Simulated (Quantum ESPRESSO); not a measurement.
# NiO2 (P-3m1) in Quantum ESPRESSO: equation of state

How stiff is NiO2 in PBEsol, and what volume does it want? The cell is scaled to several volumes.

Program: Quantum ESPRESSO 7.5. These are calculated values, not measurements. Logs are shortened: lines on timing, memory, paths and dates and some standing lists are left out, and cuts for length are marked.

**1. Starting point**

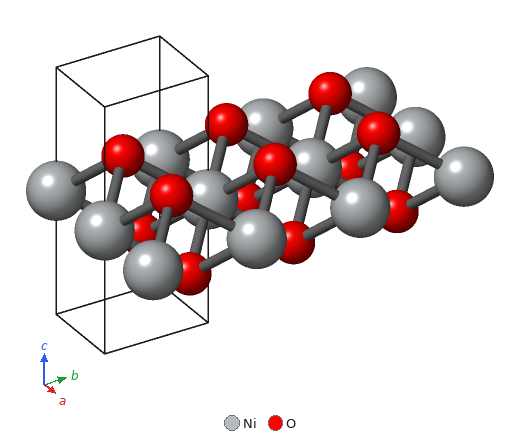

The structure, seen slightly off an axis (nickel light grey, oxygen red).

The cell comes from a database or a generator and needn't be the stable form of this composition.

**2. Single point, PBEsol, collinear spin, ferromagnetic start, 9.82 Å³/atom**

pw.in

```
&CONTROL
  calculation = 'scf'
  prefix = 'pwscf'
  outdir = './tmp'
  pseudo_dir = './pseudo'
  tstress = .true.
  disk_io = 'nowf'
/
&SYSTEM
  ibrav = 0
  nat = 3
  ntyp = 2
  ecutwfc = 45
  ecutrho = 360
  nbnd = 25
  occupations = 'smearing'
  smearing = 'fd'
  degauss = 0.00367493
  nspin = 2
  starting_magnetization(1) = 0.0556
  starting_magnetization(2) = 0
/
&ELECTRONS
  conv_thr = 6d-10
  electron_maxstep = 120
  mixing_beta = 0.3
/
ATOMIC_SPECIES
Ni    58.6934 ni_pbesol_v1.4.uspp.F.UPF
O     15.9990 o_pbesol_v1.2.uspp.F.UPF
CELL_PARAMETERS angstrom
   2.7416478363    0.0000000000    0.0000000000
  -1.3708239181    2.3743366745    0.0000000000
   0.0000000000    0.0000000000    4.5239960771
ATOMIC_POSITIONS crystal
Ni     0.0000000000    0.0000000000    0.5000000000
O      0.3333333333    0.6666666667    0.2939610000
O      0.6666666667    0.3333333333    0.7060390000
K_POINTS automatic
11 11 6 0 0 0
```

Potentials or basis: GBRV 1.5 PBEsol.

Started as:

```bash
$ OMP_NUM_THREADS=1 mpirun -n 2 pw.x -nk 2 -in pw.in > pw.out
```

pw.out:

```text
This program is part of the open-source Quantum ESPRESSO suite
     for quantum simulation of materials; please cite
[... 13 lines left out ...]
     --------------------
     sticks:   dense  smooth     PW     G-vecs:    dense   smooth      PW
     Sum         673     337    109                22995     8113    1449

     Using Slab Decomposition

     bravais-lattice index     =            0
     lattice parameter (alat)  =       5.1810  a.u.
     unit-cell volume          =     198.7343 (a.u.)^3
     number of atoms/cell      =            3
     number of atomic types    =            2
     number of electrons       =        30.00
     number of Kohn-Sham states=           25
     kinetic-energy cutoff     =      45.0000  Ry
     charge density cutoff     =     360.0000  Ry
     scf convergence threshold =      6.0E-10
     mixing beta               =       0.3000
     number of iterations used =            8  plain     mixing
     Exchange-correlation= SLA  PW   PSX  PSC
                           (   1   4  10   8   0   0   0)

     celldm(1)=   5.180964  celldm(2)=   0.000000  celldm(3)=   0.000000
     celldm(4)=   0.000000  celldm(5)=   0.000000  celldm(6)=   0.000000

     crystal axes: (cart. coord. in units of alat)
               a(1) = (   1.000000   0.000000   0.000000 )
               a(2) = (  -0.500000   0.866025   0.000000 )
               a(3) = (   0.000000   0.000000   1.650101 )

     reciprocal axes: (cart. coord. in units 2 pi/alat)
               b(1) = (  1.000000  0.577350 -0.000000 )
               b(2) = (  0.000000  1.154701  0.000000 )
               b(3) = (  0.000000 -0.000000  0.606023 )

     PseudoPot. # 1 for Ni read from file:
     ni_pbesol_v1.4.uspp.F.UPF
     Pseudo is Ultrasoft + core correction, Zval = 18.0
     Generated by new atomic code, or converted to UPF format
     Using radial grid of  865 points,  6 beta functions with:
                l(1) =   0
                l(2) =   0
                l(3) =   1
                l(4) =   1
                l(5) =   2
                l(6) =   2
     Q(r) pseudized with 10 coefficients,  rinner =    0.980   0.980   0.980
                                                       0.980   0.980

     PseudoPot. # 2 for O  read from file:
     o_pbesol_v1.2.uspp.F.UPF
     Pseudo is Ultrasoft + core correction, Zval =  6.0
     Generated by new atomic code, or converted to UPF format
     Using radial grid of  737 points,  5 beta functions with:
                l(1) =   0
                l(2) =   0
                l(3) =   1
                l(4) =   1
                l(5) =   2
     Q(r) pseudized with  8 coefficients,  rinner =    0.900   0.900   0.900
                                                       0.900   0.900

     atomic species   valence    mass     pseudopotential
     Ni               18.00    58.69340     Ni( 1.00)
     O                 6.00    15.99900     O ( 1.00)

     Starting magnetic structure
     atomic species   magnetization
     Ni              0.056
     O               0.000

     12 Sym. Ops., with inversion, found

   Cartesian axes

     site n.     atom                  positions (alat units)
         1        Ni     tau(   1) = (   0.0000000   0.0000000   0.8250505  )
         2        O      tau(   2) = (  -0.0000000   0.5773503   0.4850654  )
         3        O      tau(   3) = (   0.5000000   0.2886751   1.1650357  )

     number of k points=    84  Fermi-Dirac smearing, width (Ry)=  0.0037
                       cart. coord. in units 2pi/alat
        k(    1) = (   0.0000000   0.0000000   0.0000000), wk =   0.0013774
        k(    2) = (   0.0000000   0.0000000   0.1010039), wk =   0.0027548
        k(    3) = (   0.0000000   0.0000000   0.2020078), wk =   0.0027548
        k(    4) = (   0.0000000   0.0000000  -0.3030117), wk =   0.0013774
        k(    5) = (   0.0000000   0.1049728   0.0000000), wk =   0.0082645
        k(    6) = (   0.0000000   0.1049728   0.1010039), wk =   0.0082645
[... 76 lines left out ...]
        k(   83) = (  -0.1818182   0.5248639  -0.1010039), wk =   0.0165289
        k(   84) = (  -0.1818182   0.5248639  -0.2020078), wk =   0.0165289

     Dense  grid:    22995 G-vectors     FFT dimensions: (  32,  32,  54)

     Smooth grid:     8113 G-vectors     FFT dimensions: (  24,  24,  40)

     Check: negative core charge=   -0.000005
     Generating pointlists ...
     new r_m :   0.2764 (alat units)  1.4319 (a.u.) for type    1
     new r_m :   0.2764 (alat units)  1.4319 (a.u.) for type    2

     Initial potential from superposition of free atoms

     starting charge      28.0000, renormalised to      30.0000
     Starting wfcs are   21 randomized atomic wfcs +    4 random wfcs

     Self-consistent Calculation

     iteration #  1     ecut=    45.00 Ry     beta= 0.30
     Davidson diagonalization with overlap
     ethr =  1.00E-02,  avg # of iterations =  5.7

     total energy              =    -396.72193303 Ry
     estimated scf accuracy    <      31.56882884 Ry

     total magnetization       =     0.39 Bohr mag/cell
     absolute magnetization    =     0.45 Bohr mag/cell

     iteration #  2     ecut=    45.00 Ry     beta= 0.30
     Davidson diagonalization with overlap
     ethr =  1.00E-02,  avg # of iterations =  3.0

     total energy              =    -406.41213136 Ry
     estimated scf accuracy    <      16.90839592 Ry

     total magnetization       =     0.03 Bohr mag/cell
     absolute magnetization    =     0.05 Bohr mag/cell

     iteration #  3     ecut=    45.00 Ry     beta= 0.30
     Davidson diagonalization with overlap
     ethr =  1.00E-02,  avg # of iterations =  2.0

     total energy              =    -407.15228485 Ry
     estimated scf accuracy    <       1.25928237 Ry

     total magnetization       =     0.01 Bohr mag/cell
     absolute magnetization    =     0.21 Bohr mag/cell

     iteration #  4     ecut=    45.00 Ry     beta= 0.30
     Davidson diagonalization with overlap
     ethr =  4.20E-03,  avg # of iterations =  1.2

     total energy              =    -407.33294390 Ry
     estimated scf accuracy    <       0.59172173 Ry

     total magnetization       =     0.00 Bohr mag/cell
     absolute magnetization    =     0.17 Bohr mag/cell

     iteration #  5     ecut=    45.00 Ry     beta= 0.30
     Davidson diagonalization with overlap
     ethr =  1.97E-03,  avg # of iterations =  1.0

     total energy              =    -407.41577361 Ry
     estimated scf accuracy    <       0.07135365 Ry

     total magnetization       =     0.00 Bohr mag/cell
     absolute magnetization    =     0.17 Bohr mag/cell

     iteration #  6     ecut=    45.00 Ry     beta= 0.30
     Davidson diagonalization with overlap
     ethr =  2.38E-04,  avg # of iterations =  1.2

     total energy              =    -407.40369656 Ry
     estimated scf accuracy    <       0.04030004 Ry

     total magnetization       =     0.00 Bohr mag/cell
     absolute magnetization    =     0.11 Bohr mag/cell

     iteration #  7     ecut=    45.00 Ry     beta= 0.30
     Davidson diagonalization with overlap
     ethr =  1.34E-04,  avg # of iterations =  1.9

     total energy              =    -407.40844829 Ry
     estimated scf accuracy    <       0.04109040 Ry

     total magnetization       =     0.00 Bohr mag/cell
     absolute magnetization    =     0.06 Bohr mag/cell

     iteration #  8     ecut=    45.00 Ry     beta= 0.30
     Davidson diagonalization with overlap
     ethr =  1.34E-04,  avg # of iterations =  1.0

     total energy              =    -407.41520588 Ry
     estimated scf accuracy    <       0.00455679 Ry

     total magnetization       =     0.00 Bohr mag/cell
     absolute magnetization    =     0.03 Bohr mag/cell

     iteration #  9     ecut=    45.00 Ry     beta= 0.30
     Davidson diagonalization with overlap
     ethr =  1.52E-05,  avg # of iterations =  1.1

     total energy              =    -407.41493817 Ry
     estimated scf accuracy    <       0.00292525 Ry

     total magnetization       =     0.00 Bohr mag/cell
     absolute magnetization    =     0.02 Bohr mag/cell

     iteration # 10     ecut=    45.00 Ry     beta= 0.30
     Davidson diagonalization with overlap
     ethr =  9.75E-06,  avg # of iterations =  1.1

     total energy              =    -407.41480136 Ry
     estimated scf accuracy    <       0.00068482 Ry

     total magnetization       =     0.00 Bohr mag/cell
     absolute magnetization    =     0.01 Bohr mag/cell

     iteration # 11     ecut=    45.00 Ry     beta= 0.30
     Davidson diagonalization with overlap
     ethr =  2.28E-06,  avg # of iterations =  1.6

     total energy              =    -407.41492323 Ry
     estimated scf accuracy    <       0.00027519 Ry

     total magnetization       =     0.00 Bohr mag/cell
     absolute magnetization    =     0.00 Bohr mag/cell

     iteration # 12     ecut=    45.00 Ry     beta= 0.30
     Davidson diagonalization with overlap
     ethr =  9.17E-07,  avg # of iterations =  1.0

     total energy              =    -407.41494811 Ry
     estimated scf accuracy    <       0.00000088 Ry

     total magnetization       =    -0.00 Bohr mag/cell
     absolute magnetization    =     0.00 Bohr mag/cell

     iteration # 13     ecut=    45.00 Ry     beta= 0.30
     Davidson diagonalization with overlap
     ethr =  2.93E-09,  avg # of iterations =  2.0

     total energy              =    -407.41494834 Ry
     estimated scf accuracy    <       0.00000011 Ry

     total magnetization       =    -0.00 Bohr mag/cell
     absolute magnetization    =     0.00 Bohr mag/cell

     iteration # 14     ecut=    45.00 Ry     beta= 0.30
     Davidson diagonalization with overlap
     ethr =  3.65E-10,  avg # of iterations =  1.5

     total energy              =    -407.41494838 Ry
     estimated scf accuracy    <          8.6E-09 Ry

     total magnetization       =    -0.00 Bohr mag/cell
     absolute magnetization    =     0.00 Bohr mag/cell

     iteration # 15     ecut=    45.00 Ry     beta= 0.30
     Davidson diagonalization with overlap
     ethr =  2.85E-11,  avg # of iterations =  1.5

     total energy              =    -407.41494839 Ry
     estimated scf accuracy    <          3.9E-09 Ry

     total magnetization       =    -0.00 Bohr mag/cell
     absolute magnetization    =     0.00 Bohr mag/cell

     iteration # 16     ecut=    45.00 Ry     beta= 0.30
     Davidson diagonalization with overlap
     ethr =  1.29E-11,  avg # of iterations =  1.0

     Magnetic moment per site  (integrated on atomic sphere of radius R)
     atom   1 (R=0.276)  charge= 14.9794  magn= -0.0000
     atom   2 (R=0.276)  charge=  5.0220  magn= -0.0000
     atom   3 (R=0.276)  charge=  5.0220  magn= -0.0000

     End of self-consistent calculation

     Number of k-points >= 100: set verbosity='high' to print the bands.

     the Fermi energy is     8.6131 ev

!    total energy              =    -407.41494840 Ry
     estimated scf accuracy    <          3.6E-10 Ry
     smearing contrib. (-TS)   =      -0.00000017 Ry
     internal energy E=F+TS    =    -407.41494824 Ry

     The total energy is F=E-TS. E is the sum of the following terms:
     one-electron contribution =    -347.33527402 Ry
     hartree contribution      =     186.94145565 Ry
     xc contribution           =     -49.36620374 Ry
     ewald contribution        =    -197.65492613 Ry

     total magnetization       =    -0.00 Bohr mag/cell
     absolute magnetization    =     0.00 Bohr mag/cell

     convergence has been achieved in  16 iterations

     Computing stress (Cartesian axis) and pressure

          total   stress  (Ry/bohr**3)                   (kbar)     P=       92.62
   0.00075280  -0.00000000   0.00000000          110.74       -0.00        0.00
  -0.00000000   0.00075280   0.00000000           -0.00      110.74        0.00
   0.00000000   0.00000000   0.00038316            0.00        0.00       56.36

=------------------------------------------------------------------------------=
   JOB DONE.
=------------------------------------------------------------------------------=
```

Run time: 72 s. Hardware: 2 MPI ranks of Intel Xeon at 2.70GHz, shared host; peak memory 0.26 GiB.

What came out:

| Item | Value |
| --- | --- |
| Free energy | -5543.1628 eV |
| Pressure | 9.3 GPa |
| Band gap on the k mesh | 0.99 eV, indirect (least direct gap 1.29 eV) |
| Net moment | 0.00 μB per cell |
| Absolute moment | 0.00 μB per cell |
| Valence electrons inside the program's atomic spheres | Ni 14.98; O 5.02 |

Caveat: an odd mesh through Γ misses points on the zone boundary, where band edges often lie.

**3. Single point, PBEsol, collinear spin, ferromagnetic start, 10.03 Å³/atom**

Changes to pw.in since step 2:

```diff
@@ -31,5 +31,5 @@
 CELL_PARAMETERS angstrom
-   2.7416478363    0.0000000000    0.0000000000
-  -1.3708239181    2.3743366745    0.0000000000
-   0.0000000000    0.0000000000    4.5239960771
+   2.7609558516    0.0000000000    0.0000000000
+  -1.3804779258    2.3910579062    0.0000000000
+   0.0000000000    0.0000000000    4.5558562541
 ATOMIC_POSITIONS crystal
```

Potentials or basis: GBRV 1.5 PBEsol.

Started as:

```bash
$ OMP_NUM_THREADS=1 mpirun -n 2 pw.x -nk 2 -in pw.in > pw.out
```

Wall time 72 s (2 MPI ranks of Intel Xeon at 2.70GHz, shared host); peak memory 0.26 GiB.

It converged, with:

| Property | Result |
| --- | --- |
| Free energy | -5543.1902 eV |
| Pressure | 4.3 GPa |
| Band gap on the k mesh | 0.97 eV, indirect (least direct gap 1.25 eV) |
| Net moment | 0.00 μB per cell |
| Absolute moment | 0.00 μB per cell |
| Valence electrons inside the program's atomic spheres | Ni 15.01; O 5.04 |

Caveat: an odd mesh through Γ misses points on the zone boundary, where band edges often lie.

**4. Single point, PBEsol, collinear spin, ferromagnetic start, 10.23 Å³/atom**

Changes to pw.in since step 3:

```diff
@@ -31,5 +31,5 @@
 CELL_PARAMETERS angstrom
-   2.7609558516    0.0000000000    0.0000000000
-  -1.3804779258    2.3910579062    0.0000000000
-   0.0000000000    0.0000000000    4.5558562541
+   2.7799975281    0.0000000000    0.0000000000
+  -1.3899987641    2.4075484819    0.0000000000
+   0.0000000000    0.0000000000    4.5872769453
 ATOMIC_POSITIONS crystal
```

Started as:

```bash
$ OMP_NUM_THREADS=1 mpirun -n 2 pw.x -nk 2 -in pw.in > pw.out
```

It took 67 s on 2 MPI ranks of Intel Xeon at 2.70GHz, shared host; peak memory 0.26 GiB.

Results (log left out):

```
Free energy                                           : -5543.1992 eV
Pressure                                              : -0.2 GPa
Band gap on the k mesh                                : 0.95 eV, indirect (least direct gap 1.22 eV)
Net moment                                            : 0.00 μB per cell
Absolute moment                                       : 0.00 μB per cell
Valence electrons inside the program's atomic spheres : Ni 15.04; O 5.06
```

Caveat: an odd mesh through Γ misses points on the zone boundary, where band edges often lie.

**5. Single point, PBEsol, collinear spin, ferromagnetic start, 10.44 Å³/atom**

Changes to pw.in since step 4:

```diff
@@ -31,5 +31,5 @@
 CELL_PARAMETERS angstrom
-   2.7799975281    0.0000000000    0.0000000000
-  -1.3899987641    2.4075484819    0.0000000000
-   0.0000000000    0.0000000000    4.5872769453
+   2.7987818650    0.0000000000    0.0000000000
+  -1.3993909325    2.4238161948    0.0000000000
+   0.0000000000    0.0000000000    4.6182730000
 ATOMIC_POSITIONS crystal
```

Started as:

```bash
$ OMP_NUM_THREADS=1 mpirun -n 2 pw.x -nk 2 -in pw.in > pw.out
```

Run time: 59 s. Hardware: 2 MPI ranks of Intel Xeon at 2.70GHz, shared host; peak memory 0.28 GiB.

The run converged. Its results:

```yaml
Free_energy: -5543.1917 eV
Pressure: -4.1 GPa
Band_gap_on_the_k_mesh: 0.92 eV, indirect (least direct gap 1.18 eV)
Net_moment: 0.00 μB per cell
Absolute_moment: 0.00 μB per cell
Valence_electrons_inside_the_program's_atomic_spheres: Ni 15.07; O 5.08
```

Caveat: an odd mesh through Γ misses points on the zone boundary, where band edges often lie.

(Part 1 of 2 ends here.)
